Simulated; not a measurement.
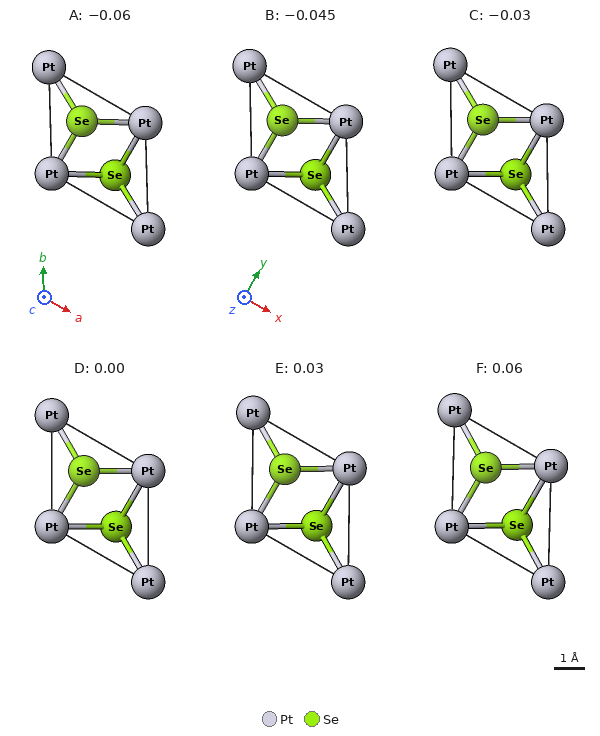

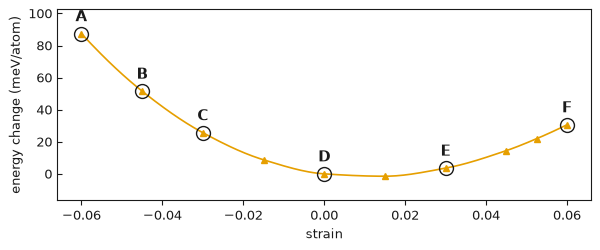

Energy scan for solid PtSe2 (P-3m1), in which the cell is strained along y alone, with the atoms kept at their fractional coordinates. x, y and z are the Cartesian axes of the input. The lettered frames are marked on the plot. Style: ball-and-stick. Shown: the cell of the calculation, along the c axis.

These are results of an electronic-structure code, DFT PBEsol, scalar-relativistic, plane waves, PAW, not measurements. Set-up: plane-wave cutoff 420 eV; k-point mesh 12 × 12 × 10; occupations gaussian; smearing width 0.15 eV; no spin polarisation. Energies (free energies at the smearing named) are counted from the cell as listed in its source, which wasn't relaxed.

Q: Read off the main features of the energy profile.

A: The lowest computed point lies at the strain 0.015 (−1.5 meV/atom). The end points stand at 87.4 meV/atom (−0.06) and 30.6 meV/atom (0.06). The unrelaxed reference is under a pressure of 2.1 GPa, which tilts the curve. The distortion takes the space group from P-3m1 to C2/m. At the strain −0.06 the cell of the drawing goes b 3.724 → 3.558 Å, γ 120.0° → 121.6°.

Limits of the set-up: without a dispersion correction the spacing of layers or molecules that only dispersion holds together is unreliable.

Run times: 10 of the runs behind this (PBEsol single point; inputs of 3 atoms) took 6.3 to 33 s of wall time each (median 25 s), on one thread of Intel Xeon 6975P-C (Granite Rapids) or Intel Xeon at 2.7 GHz. Launch command: `dft run input.yaml --threads 1 --pin off --max-ram 2560MiB --backend cpu --events-out ev --progress --plain --runs-dir out`. The hosts were shared with other jobs. The program was a development build.
